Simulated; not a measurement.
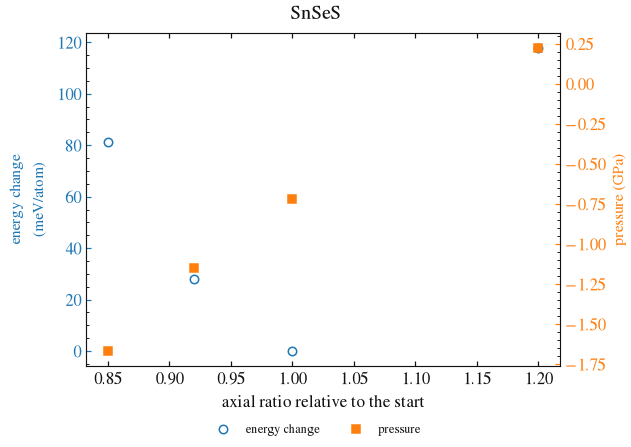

The plot gives the computed energy change and pressure against relative axial ratio for SnSeS, space group P3m1 (No. 156).

Starting cell:
```xyz
3
Lattice="3.7602 0.0000 0.0000 -1.8801 3.2564 0.0000 0.0000 0.0000 6.3640" Properties=species:S:1:pos:R:3 pbc="T T T"
Sn    0.0000    2.1710    0.0487
Se    0.0000    0.0000    4.8221
S     1.8801    1.0855    1.4933
```

How it was computed, with an electronic-structure code: deformation of a crystal at fixed volume, lengths along the axis scaled against those across it, fractional coordinates fixed, by plane-wave density functional theory with PAW datasets, free energies less that of the undisturbed cell, pressure positive in compression; scalar-relativistic. Level: PBEsol, no spin polarisation.

wave cutoff 420 eV; k mesh 9×9×6; occupations Gaussian; smearing width 0.05 eV; k shift (0, 0, 0) (mesh steps); start as given; path axial; axis direction (0, 0, 1) (Cartesian unit vector).

The points at relative axial ratio 0.96 and 1.10 are left out of the plot. What values does the calculation give there?

```json
{"axial ratio relative to the start": "0.96", "energy change (meV/atom)": "9", "pressure (GPa)": "-0.916"}
{"axial ratio relative to the start": "1.10", "energy change (meV/atom)": "25", "pressure (GPa)": "-0.303"}
```

Note: gap closes along the scan on a mesh chosen for the insulator; odd k mesh can miss points on the zone edge; reference crystal is not relaxed; the atomic fractions, and in a volume scan the shape, are frozen while scaling, which makes layered, chain and framework solids too stiff.

Run times: 6 of the runs behind this (PBEsol single point; inputs of 3 atoms) needed 9.7 to 12 s of wall time each (median 12 s), on one thread (processor not recorded). The program was a development build.
